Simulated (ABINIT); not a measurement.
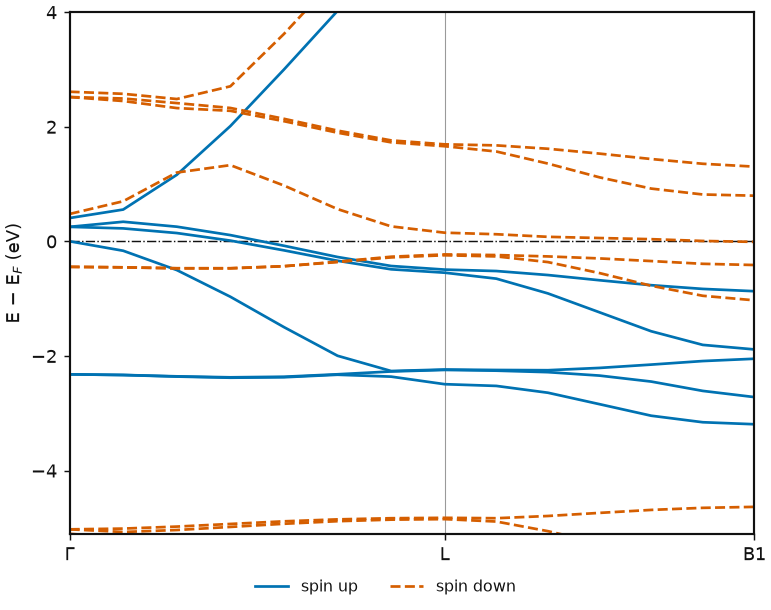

Band structure. Energies are counted from the Fermi level.

System: CoO, space group R3m, 2 atoms in the primitive cell.

```
Co O
1.0
     1.60222    0.92504    2.56647
    -1.60222    0.92504    2.56647
     0.00000   -1.85008    2.56647
Co O
1 1
Cartesian
  0.0000 0.0000 7.6915
  0.0000 0.0000 5.7824
```

Method: PBEsol, JTH PAW PBE v2.0, collinear spin, ferromagnetic start, no spin-orbit coupling, 10×10×10 k mesh, 707 eV cutoff, Fermi-Dirac smearing of 0.05 eV (ABINIT).

Does this material conduct, going by its bands?

Answer. A metal: bands cross the Fermi level along this path.

The run ends ferromagnetic, with 2.78 μB a cell. The PAW data sets were made with another functional. A cell with one magnetic atom can't hold antiferromagnetic order, which such compounds often take. Semilocal functionals often make such compounds metallic where correlation or magnetic order opens a gap, which also shifts bond lengths. The cell is at −8 GPa in this functional. Most measured crystals of this composition in the Crystallography Open Database have another space group (No. 225). Bands are joined in order of energy, so crossings between the computed points show as kinks or gaps. In reduced coordinates of the cell that was run, L is (0.5, 0, 0) and B1 is (0.5, 0.253, −0.253).

Timing: the PBEsol band structure behind this (2 atoms in its input) took 4.5 min of wall time on one thread of Intel Xeon Platinum 8488C (Sapphire Rapids). The command was `abinit run.abi > log 2>&1`. The host was shared with other jobs.
